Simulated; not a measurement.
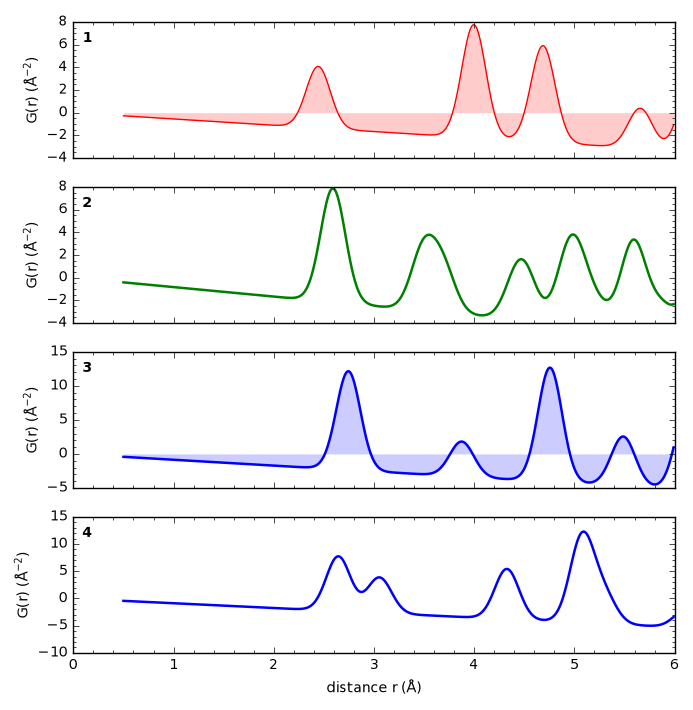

Simulated X-ray pair distribution function, G(r) = R(r)/r − 4πρ₀r, summed over the atomic distances of the structure with each pair weighted by the product of the atomic numbers (X-ray weights at Q = 0); every distance is a Gaussian of σ = 0.12 Å. No termination ripples are included.

Candidate structures:

A. 
```yaml
crystal:
  lattice:
    - [3.88271, 0.00000, 0.00000]
    - [0.00000, 3.88271, 0.00000]
    - [0.00000, 0.00000, 3.88271]
  atoms:
    - { symbol: Ir, position: [0.00000, 0.00000, 0.00000] }
    - { symbol: Ir, position: [0.00000, 0.50000, 0.50000] }
    - { symbol: Ir, position: [0.50000, 0.00000, 0.50000] }
    - { symbol: Ir, position: [0.50000, 0.50000, 0.00000] }
```

B. 
```xyz
8
Lattice="5.6576 0.0000 0.0000 0.0000 5.6576 0.0000 0.0000 0.0000 5.6576" Properties=species:S:1:pos:R:3 pbc="T T T"
Ir    4.2432    4.2432    4.2432
Ir    0.0000    2.8288    0.0000
Ir    4.2432    1.4144    1.4144
Ir    0.0000    0.0000    2.8288
Ir    1.4144    4.2432    1.4144
Ir    2.8288    2.8288    2.8288
Ir    1.4144    1.4144    4.2432
Ir    2.8288    0.0000    0.0000
```

C. 
```cif
data_structure
_symmetry_space_group_name_H-M 'Cmcm'
_symmetry_Int_Tables_number 63
_cell_length_a 2.6360
_cell_length_b 6.4382
_cell_length_c 3.5454
_cell_angle_alpha 90.000
_cell_angle_beta 90.000
_cell_angle_gamma 90.000
_cell_volume 60.17
loop_
_atom_site_label
_atom_site_type_symbol
_atom_site_symmetry_multiplicity
_atom_site_Wyckoff_symbol
_atom_site_fract_x
_atom_site_fract_y
_atom_site_fract_z
_atom_site_occupancy
Ir1 Ir 4 c 0.00000 0.35301 0.75000 1
```

D. 
```
Ir
1.0
     3.06075    0.00000    0.00000
     0.00000    3.06075    0.00000
     0.00000    0.00000    3.06075
Ir
2
Direct
  0.00000 0.00000 0.00000
  0.50000 0.50000 0.50000
```

Origins: A, coordinates from a relaxation with DFT, revPBE, plane waves (420 eV) with PAW, scalar-relativistic; B, the geometry relaxed with DFT, BLYP, plane waves (420 eV) with PAW, scalar-relativistic; the starting structure was generated, so it need not be a known form of this composition; C, coordinates from a relaxation with the program, DFT, LDA (PW92), plane waves (420 eV) with PAW, scalar-relativistic; the starting structure was generated, so it need not be a known form of this composition; D, coordinates from a relaxation with DFT, LDA (PW92), plane waves (420 eV) with PAW, scalar-relativistic; the starting structure was generated, so it need not be a known form of this composition.

Which PDF belongs to which candidate?

Answer. curve 1 is B (Ir, first clear peaks at 2.44 Å (Ir–Ir) and 4.00 Å (Ir–Ir)); curve 2 is C (Ir, first clear peaks at 2.59 Å (Ir–Ir) and 3.55 Å (Ir–Ir)); curve 3 is A (Ir, first clear peaks at 2.74 Å (Ir–Ir) and 3.88 Å (Ir–Ir)); curve 4 is D (Ir, first clear peaks at 2.65 Å (Ir–Ir) and 3.05 Å (Ir–Ir)).

Run times: 4 timed runs behind this took 3.2 s to 1.8 min of wall time each, on 2 to 4 threads of various Arm Neoverse and Intel Xeon processors (where recorded). Of these: revPBE relaxation, 5.3 s on 4 threads; BLYP relaxation (2 atoms), 6.5 s on 2 threads. The times give a sense of scale, and aren't a controlled comparison. Some hosts were shared with other jobs. The program was a development build.
